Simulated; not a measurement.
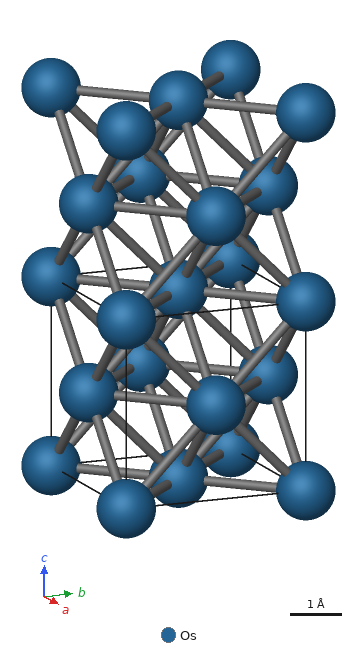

Reference structure: a symmetric starting cell of Os. Style: ball-and-stick. Shown: the conventional cell (4 times the calculation's cell), repeated 1 × 1 × 2 with one cell outlined, slightly off an axis. Lengths and directions refer to the drawn axes.

All numbers below come from DFT PBE, scalar-relativistic, plane waves, PAW. Set-up: plane-wave cutoff 420 eV; k-point mesh 18 × 18 × 18; occupations gaussian; smearing width 0.1 eV; no spin polarisation.

Change: The cell is strained by +9.4 % along [1 −1 −1] and −8.6 % across it (volume −8.5 %), the atoms keeping their fractional coordinates. No relaxation follows. The starting cell wasn't computed here and needn't be at equilibrium, so the pressure needn't be due to the change alone.

Input
```yaml
crystal:
  lattice:
    - [-0.2334, 2.0117135, 2.0117135]
    - [1.7783135, 0.0, 1.7783135]
    - [1.7783135, 1.7783135, 0.0]
  atoms:
    - { symbol: Os, position: [0.0, 0.0, 0.0] }
basis:
  ecutwfc: 420
kpoints:
  mp_grid: { grid: [18, 18, 18] }
hamiltonian:
  xc: pbe
scf:
  occupations: { method: gaussian, width: 0.1 }
output:
  forces: true
  stress: true
  eigenvalues: true
```

Run as
```bash
dft run input.yaml --threads 1 --pin off --max-ram 1331MiB --backend cpu --events-out ev --progress --plain --runs-dir out
```

**What is the effect?**

Near-neighbour distances before and after: Os–Os 2.751 → 2.515 to 2.855 Å. The space group (tolerance 0.01 Å) goes from Fm-3m (No. 225) to R-3m (No. 166). The pressure is 49.5 GPa (not all of it need come from the change, since the unchanged cell can be under pressure at this level too). The principal stresses (compression positive) are −36.0 GPa along [1 −1 −1] and 92.3 GPa across it. All forces vanish by symmetry.

Drawn alike, the variant:

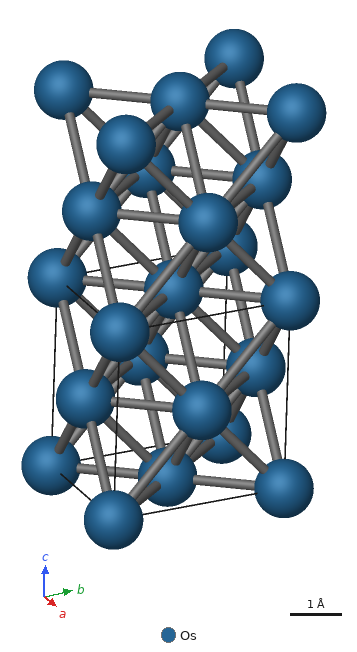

Run time: the PBE single point behind this took 10 s (wall time) on one thread (processor not recorded). The program was a development build.
